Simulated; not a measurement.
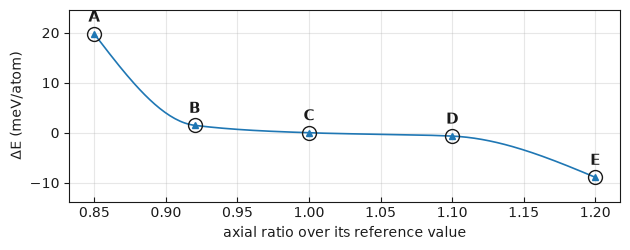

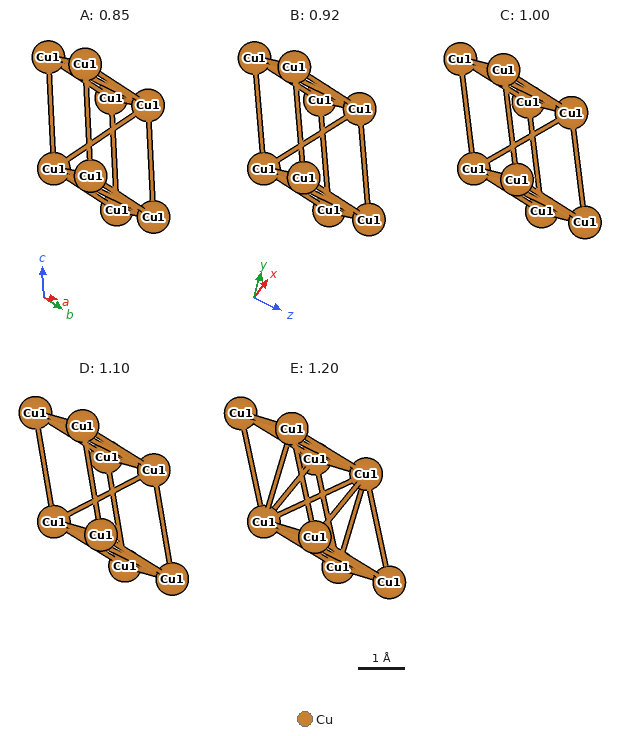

A scan of a crystal of Cu (I4/mmm): the ratio of the cell's length along z to its lengths across, counted as 1 for the reference, is changed at fixed volume (a c/a path), with the atoms kept at their fractional coordinates. x, y and z are the Cartesian axes of the input. The lettered frames are marked on the plot. Style: ball-and-stick. Shown: the cell of the calculation, slightly off an axis.

Level of theory: DFT LDA, scalar-relativistic, plane waves, PAW. Set-up: plane-wave cutoff 420 eV; k-point mesh 26 × 26 × 26; occupations gaussian; smearing width 0.15 eV; no spin polarisation. Energies (free energies at the smearing named) are counted from the cell as listed in its source, which wasn't relaxed.

Describe the profile.

Answer. Of the computed points the lowest is at the relative ratio 1.20, −8.9 meV/atom. The energy is still falling at the end of the range, so the minimum along this coordinate lies there or beyond. At the ends of the scan the energy is 19.7 meV/atom (0.85) and −8.9 meV/atom (1.20). The unrelaxed reference is under a pressure of −7.8 GPa. The distortion keeps the space group I4/mmm. At the relative ratio 1.20 the cell of the drawing goes a 2.461 → 2.470 Å, b 2.461 → 2.470 Å, c 2.461 → 2.470 Å, α 108.2° → 113.3°, β 108.2° → 113.3°, γ 112.0° → 102.0°.

Run times: 5 of the runs behind this (LDA single point) needed 20 s of wall time each, on one thread (processor not recorded). The program was a development build.
